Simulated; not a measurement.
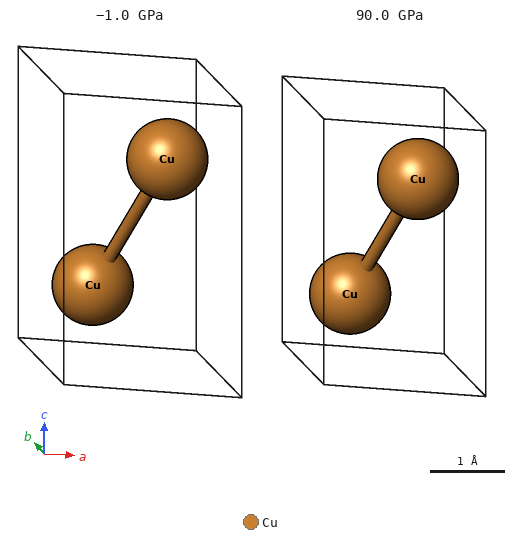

A crystal of Cu (set up in P6_3/mmc), relaxed (cell and atoms) at several target pressures. The picture shows the first and the last member. Style: ball-and-stick. Shown: the cell of the calculation, slightly off an axis.

Computed with an electronic-structure code: DFT PBEsol, scalar-relativistic, plane waves, PAW. Set-up: plane-wave cutoff 420 eV; k-point mesh 18 × 18 × 10 at −1.0 to 25.0, 24 × 24 × 12 at 50.0 and 90.0 GPa; occupations gaussian; smearing width 0.1 eV; no spin polarisation; cell and atoms relaxed; force threshold 0.008 eV/Å.

```csv
pressure (GPa),volume (Å³/atom),a (Å),c (Å)
−1.0,11.395,2.526,4.125
0.0,11.325,2.521,4.117
1.0,11.259,2.516,4.109
4.0,11.068,2.501,4.085
12.0,?,?,?
25.0,10.113,2.427,3.965
50.0,9.385,2.366,3.873
90.0,8.613,2.299,3.764
```

**One row is withheld. What does the calculation give there?**

Murnaghan's form V = V₀(1 + B′P/B₀)^(−1/B′), with V₀ = 11.325 Å³ from the row at zero pressure, fits the other rows with B₀ = 171 GPa and B′ = 4.37 (largest miss 0.008 Å³). At 12.0 GPa it gives 11.325 × (1 + 4.37 × 12.0/171)^(−1/4.37) = 10.653 Å³ per atom. The calculation gives 10.647 Å³/atom (a = 2.469 Å, c = 4.033 Å). The estimate is 0.006 Å³/atom too high. From the first member to the last: Cu–Cu 2.526 → 2.299 Å.

The whole series:

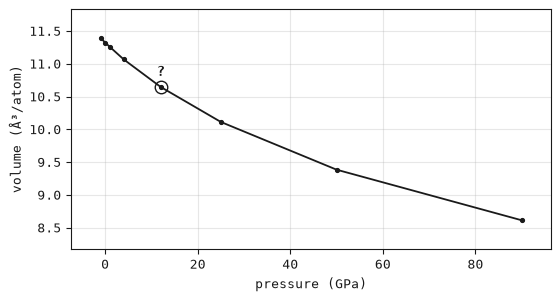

Time and hardware: 8 of the runs behind this (inputs of 2 atoms) took 9.6 to 35 s of wall time each (median 18 s), on one thread of AMD EPYC 7R13 (Zen 3) or Intel Xeon Platinum 8259CL (Skylake/Cascade Lake). For example: PBEsol cell relaxation, 31 s. The hosts were shared with other jobs. The program was a development build.
